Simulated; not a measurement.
**Single-point calculation of AlGaN2 (part 2 of 2)**

The same run, continued: AlGaN2 (P3m1, 36 atoms in the cell); DFT PBE, scalar-relativistic, plane waves, PAW, no spin polarisation; cutoff 420 eV, 2×2×2 k-mesh, Gaussian smearing of 0.01 eV. The structure derives from a Materials Project entry. It belongs to a series of runs on one base structure; here: the perfect crystal in a cell of 36 atoms.

### Output, continued
```
  k-point 2: bands = ["-6.7484", "-6.7484", "-6.5900", "-6.5900", "-6.3228", "-6.2987", "-6.2987", "-6.2987", "-6.2987", "-6.0515", "-6.0515", "-5.8540", "-5.8540", "-5.6168", "-5.5284", "-5.5284", "-5.5284", "-5.5284", "-4.9290", "-4.9290", "-4.8954", "-4.8954", "-4.8907", "-4.8907", "-4.8723", "-4.8723", "-4.8723", "-4.8723", "-4.8699", "-4.8375", "-4.8260", "-4.8260", "-4.8260", "-4.8260", "-4.8106", "-4.8106", "-4.7691", "-4.7691", "-4.7576", "-4.7576", "-4.7259", "-4.7259", "-4.7160", "-4.7160", "-4.7160", "-4.7160", "-4.6726", "-4.6367", "-4.6367", "-4.2793", "-4.2793", "-4.2003", "-4.2003", "-4.2003", "-4.2003", "-4.1033", "-3.5032", "-3.5032", "-3.3825", "-3.3825", "-3.3825", "-3.3825", "-3.3569", "2.2412", "2.3494", "2.3494", "2.3494", "2.3494", "2.8598", "2.8598", "3.1629", "3.1629", "3.1629", "3.1629", "3.3138", "3.3138", "3.6339", "4.4533", "4.4907", "4.4907", "4.7316", "4.7316", "5.0064", "5.0064", "5.0064", "5.0064", "5.4766", "5.4766", "5.8072", "5.8072", "5.8072", "5.8072", "5.8275", "6.1743", "6.1743", "6.1855", "6.1951", "6.1951", "6.1999", "6.1999", "6.1999", "6.1999", "6.9888", "6.9888", "7.1042", "7.1042", "7.1042", "7.1042", "7.2272", "7.2272", "7.3669", "7.3900", "7.3900", "7.4545", "7.4545", "7.7127", "7.7127", "13.1915", "13.1915", "13.3981", "13.4915", "13.4915", "13.4915", "13.4915", "13.7513", "13.7513", "13.9832", "14.6162", "14.6162", "14.6162", "14.6162", "14.7317", "14.7317", "14.8377", "15.4002", "15.4002", "15.7923", "15.7923", "15.8760", "15.8760", "15.8925", "15.8925", "15.8925", "15.8925", "16.5198", "16.5198", "17.2795", "17.2795", "17.2795", "17.2795", "17.4946", "17.4946", "17.7656"]
  k-point 3: bands = ["-6.8034", "-6.4592", "-6.4592", "-6.4592", "-6.4592", "-6.4592", "-6.4592", "-6.3253", "-6.2539", "-6.2539", "-5.7594", "-5.7594", "-5.7594", "-5.7594", "-5.7594", "-5.7594", "-5.4178", "-5.4178", "-4.9745", "-4.9745", "-4.8845", "-4.8845", "-4.8565", "-4.8565", "-4.8565", "-4.8565", "-4.8565", "-4.8565", "-4.8423", "-4.8423", "-4.8423", "-4.8423", "-4.8423", "-4.8423", "-4.7939", "-4.7939", "-4.7463", "-4.7463", "-4.7259", "-4.7259", "-4.7032", "-4.7032", "-4.7032", "-4.7032", "-4.7032", "-4.7032", "-4.6215", "-4.5293", "-4.5293", "-4.5293", "-4.5293", "-4.5293", "-4.5293", "-4.0834", "-4.0834", "-3.5618", "-3.5618", "-3.5618", "-3.5618", "-3.5618", "-3.5618", "-3.0726", "-3.0726", "2.2436", "2.2436", "2.8958", "2.8958", "2.8958", "2.8958", "2.8958", "2.8958", "3.3205", "3.3205", "3.8290", "3.8290", "3.8290", "3.8290", "3.8290", "3.8290", "4.0636", "4.1677", "4.1677", "4.3684", "4.3684", "4.6248", "4.6248", "4.6248", "4.6248", "4.6248", "4.6248", "5.1528", "6.2051", "6.2051", "6.2051", "6.2051", "6.2051", "6.2051", "6.9376", "6.9376", "7.1475", "7.1475", "7.2545", "7.2545", "7.2545", "7.2545", "7.2545", "7.2545", "7.3241", "7.3241", "7.4415", "7.4415", "7.4415", "7.4415", "7.4415", "7.4415", "8.0064", "8.0064", "12.9409", "13.1631", "13.1631", "13.1631", "13.1631", "13.1631", "13.1631", "13.6798", "14.6033", "14.6033", "14.6749", "14.6749", "14.6749", "14.6749", "14.6749", "14.6749", "15.0592", "15.0592", "15.0592", "15.0592", "15.0592", "15.0592", "15.1175", "15.1175", "15.3413", "15.3413", "15.7871", "15.7871", "17.0200", "17.6920", "17.7156", "17.7156", "17.7156", "17.7156", "17.7156", "17.7156"]
```

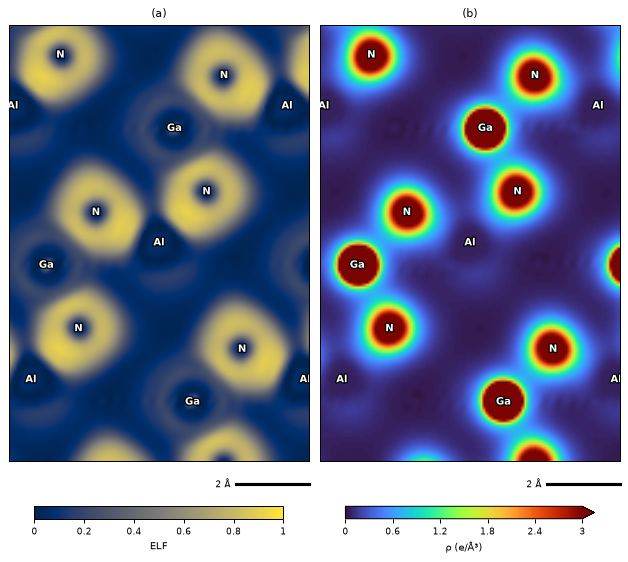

**Figure 1.** (a) electron localisation function; (b) valence charge density (pseudo) on the (101̄) plane of the calculation cell. Atoms in the plane: Al, Ga and N. Ga–N (1.95 Å): ρ at the midpoint is about 0.74 e/Å³; the ELF is about 0.45 at the midpoint. Away from the nuclei the density in this plane falls to 0.02 e/Å³ at its lowest. The fields are those of the smooth PAW valence density.

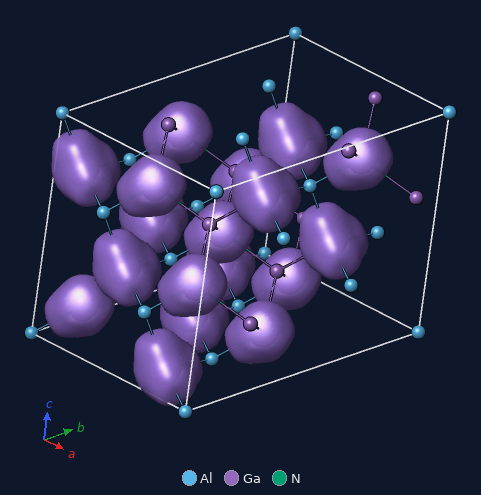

**Figure 2.** Isosurface of the electron localisation function at 0.7 (purple), seen at an oblique angle. Core shells and regions of very low density are left out. Sticks mark near contacts. The outline is the calculation cell. Values along some short contacts: Ga–N (1.95 Å): the ELF is about 0.45 at the midpoint.

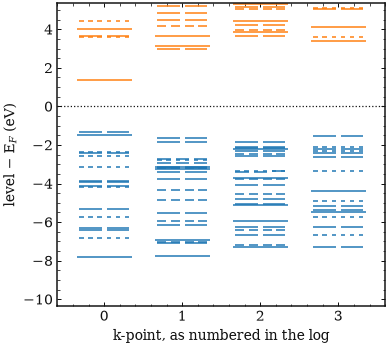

**Figure 3.** Kohn–Sham levels near the Fermi level (dotted) at the few k-points that the log prints; levels within 0.02 eV of each other stand side by side. Among these points the highest filled and lowest empty levels are 2.69 eV apart, which is the gap on the mesh.

This output came from the following input.

### The input
```yaml
crystal:
  lattice:
    - [1.0e-10, 5.4944476069, -5.1427755738]
    - [4.7583312073, -2.7472238035, -5.1427755738]
    - [-4.7583312073, -2.7472238034, -5.1427755738]
  atoms:
    - { symbol: Al, position: [0.0002348709, 0.0002348709, 0.0002348709] }
    - { symbol: Al, position: [0.3335682043, 0.6669015376, 0.0002348709] }
    - { symbol: Al, position: [0.0002348709, 0.3335682043, 0.6669015376] }
    - { symbol: Al, position: [0.6669015376, 0.3335682043, 0.0002348709] }
    - { symbol: Al, position: [0.3335682043, 0.0002348709, 0.6669015376] }
    - { symbol: Al, position: [0.0002348709, 0.6669015376, 0.3335682043] }
    - { symbol: Al, position: [0.6669015376, 0.6669015376, 0.6669015376] }
    - { symbol: Al, position: [0.3335682043, 0.3335682043, 0.3335682043] }
    - { symbol: Al, position: [0.6669015376, 0.0002348709, 0.3335682043] }
    - { symbol: Ga, position: [0.9453540963, 0.2786874296, 0.2786874296] }
    - { symbol: Ga, position: [0.2786874296, 0.9453540963, 0.2786874296] }
    - { symbol: Ga, position: [0.9453540963, 0.612020763, 0.9453540963] }
    - { symbol: Ga, position: [0.612020763, 0.612020763, 0.2786874296] }
    - { symbol: Ga, position: [0.2786874296, 0.2786874296, 0.9453540963] }
    - { symbol: Ga, position: [0.9453540963, 0.9453540963, 0.612020763] }
    - { symbol: Ga, position: [0.612020763, 0.9453540963, 0.9453540963] }
    - { symbol: Ga, position: [0.2786874296, 0.612020763, 0.612020763] }
    - { symbol: Ga, position: [0.612020763, 0.2786874296, 0.612020763] }
    - { symbol: "N", position: [0.0738899677, 0.407223301, 0.407223301] }
    - { symbol: "N", position: [0.407223301, 0.0738899677, 0.407223301] }
    - { symbol: "N", position: [0.0738899677, 0.7405566343, 0.0738899677] }
    - { symbol: "N", position: [0.7405566343, 0.7405566343, 0.407223301] }
    - { symbol: "N", position: [0.407223301, 0.407223301, 0.0738899677] }
    - { symbol: "N", position: [0.0738899677, 0.0738899677, 0.7405566343] }
    - { symbol: "N", position: [0.7405566343, 0.0738899677, 0.0738899677] }
    - { symbol: "N", position: [0.407223301, 0.7405566343, 0.7405566343] }
    - { symbol: "N", position: [0.7405566343, 0.407223301, 0.7405566343] }
    - { symbol: "N", position: [0.123943284, 0.123943284, 0.123943284] }
    - { symbol: "N", position: [0.4572766173, 0.7906099507, 0.123943284] }
    - { symbol: "N", position: [0.123943284, 0.4572766173, 0.7906099507] }
    - { symbol: "N", position: [0.7906099507, 0.4572766173, 0.123943284] }
    - { symbol: "N", position: [0.4572766173, 0.123943284, 0.7906099507] }
    - { symbol: "N", position: [0.123943284, 0.7906099507, 0.4572766173] }
    - { symbol: "N", position: [0.7906099507, 0.7906099507, 0.7906099507] }
    - { symbol: "N", position: [0.4572766173, 0.4572766173, 0.4572766173] }
    - { symbol: "N", position: [0.7906099507, 0.123943284, 0.4572766173] }
basis:
  ecutwfc: 420
  xc_grid: 2
kpoints:
  mp_grid: { grid: [2, 2, 2], shift: [0.0, 0.0, 0.0] }
hamiltonian:
  xc: pbe
scf:
  occupations: { method: gaussian, width: 0.01 }
output:
  forces: true
  stress: true
  eigenvalues: true
  write_density: true
  write_potential: true
  elf: true
  volumetric_format: npy
```

Launch command:
```bash
dft run input.yaml --threads 4 --pin off --max-ram 8192MiB --backend cpu --events-out ev --progress --plain --runs-dir out
```

### Key numbers

```csv
quantity,value
outcome,converged
space group (tolerance 0.01 Å),P3m1 (156)
electrons treated,234
free energy,−45829.1838 eV
Fermi energy,9.554 eV
gap on the k-point mesh,2.69 eV
pressure,−0.02 GPa
largest force (length of the vector),0.002 eV/Å
hardware,"4 threads of Arm Neoverse N1, 90 GiB of memory available, shared host"
wall time,12 s (CPU time 46 s)
peak memory,1.4 GiB
```
